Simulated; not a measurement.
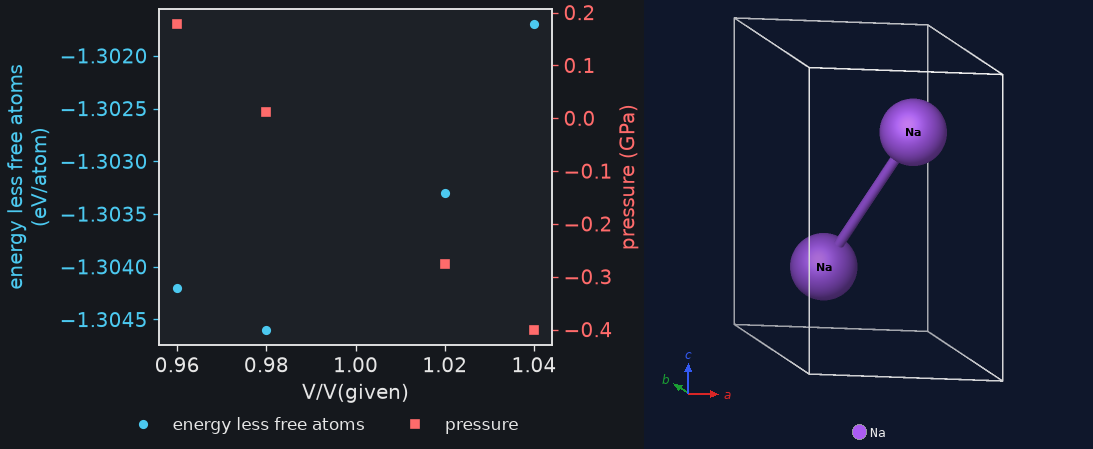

The figure shows the energy less free atoms and pressure against V/V(given) for Na, space group P6_3/mmc (No. 194). The conventional cell is drawn beside the plot.

The given structure:
```
Na
1.0
     3.76700    0.00000    0.00000
    -1.88350    3.26232    0.00000
     0.00000    0.00000    6.15400
Na
2
Direct
  0.33333 0.66667 0.25000
  0.66667 0.33333 0.75000
```

Calculation: periodic Kohn-Sham DFT of a crystal at fixed atoms, scaled to the stated factor times the given cell; pressure positive in compression, energy less spherical unpolarised free atoms. Level: PBE.

```json
{"setting": "method", "value": "all-electron LAPW"}
{"setting": "relativity", "value": "scalar"}
{"setting": "k mesh", "value": "13×13×7"}
{"setting": "occupations", "value": "Fermi–Dirac"}
{"setting": "smearing width", "value": "0.05 eV"}
{"setting": "basis error target", "value": "0.25 (meV/atom)"}
{"setting": "nucleus", "value": "Gaussian"}
```

V(given) is 37.81 Å³/atom.

The point at V/V(given) 1.00 is left out of the plot. What does the calculation give there?

| V/V(given) | energy less free atoms (eV/atom) | pressure (GPa) |
| --- | --- | --- |
| 1.00 | −1.3043 | −0.139 |

Note: the atomic fractions, and in a volume scan the shape, are frozen while scaling, which makes layered, chain and framework solids too stiff.

Run times: 5 timed runs behind this (inputs of 2 atoms) needed 3.3 to 9 s of wall time each (median 3.3 s), on one thread of Intel Xeon 6975P-C (Granite Rapids), where recorded. Some hosts were shared, and the program was a development build.
